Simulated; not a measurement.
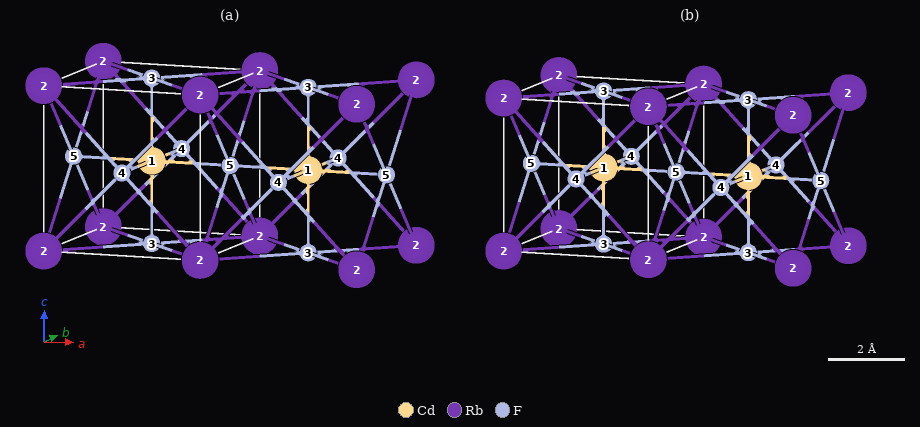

The structure of solid RbCdF3 (set up in Pm-3m) before (left) and after (right) a relaxation, at one scale.

The picture is a ball-and-stick view of the cell of the calculation, repeated 2 × 1 × 1 with one cell outlined, seen slightly off an axis.

The run lets cell and atoms move.

Method: Kohn-Sham DFT of a periodic cell, PBE, built-in PAW.

Input file:
```yaml
crystal:
  lattice:
    - [4.42498073, 0.0, 0.0]
    - [0.0, 4.42498073, 0.0]
    - [0.0, 0.0, 4.42498073]
  atoms:
    - { symbol: Cd, position: [0.5, 0.5, 0.5] }
    - { symbol: Rb, position: [0.0, 0.0, 0.0] }
    - { symbol: F, position: [0.5, 0.5, 0.0] }
    - { symbol: F, position: [0.5, 0.0, 0.5] }
    - { symbol: F, position: [0.0, 0.5, 0.5] }
hamiltonian:
  xc: pbe
  pseudopotentials: { kind: paw }
kpoints:
  mp_grid: { grid: [5, 5, 5] }
scf:
  occupations: { method: fermi_dirac, width: 0.05 }
output:
  forces: true
  stress: true
  eigenvalues: true
relax:
  f_tol: 0.01
  max_steps: 40
  cell: { stress_tol: 0.05, p_target: 30.0 }
```

Launched with:
```bash
dft run input.yaml --threads 2 --pin off --max-ram 5632MiB --backend cpu --events-out ev --progress --plain --runs-dir out
```

**Summarise the run.**

No atom moves by more than 0.005 Å relative to the cell. The volume changes by −20.9 %, with a = b = c 4.425 → 4.093 Å (−7.5 %). Among the contacts that change: Cd1–Rb2 3.832 → 3.545 Å, Rb2–F3 3.129 → 2.894 Å, Cd1–F3 2.212 → 2.047 Å. The space group stays Pm-3m (No. 221). After 5 accepted moves (7 points after the start) the energy has risen by 309 meV per atom. With the target pressure of 30 GPa, the enthalpy E + pV changes by −368 meV per atom. All forces vanish by symmetry, so only the cell relaxes. The pressure goes from 2.80 to 30.01 GPa. At 2 points the geometry stayed and the basis and grid were re-selected for the new cell (energy shift of 2.9 meV per atom at most each time).

The PBE cell relaxation behind this (5 atoms in its input) took 7.5 s on 2 threads of Arm Neoverse V2, with a peak memory of 0.34 GiB. The host was shared with other jobs. The program was a development build.
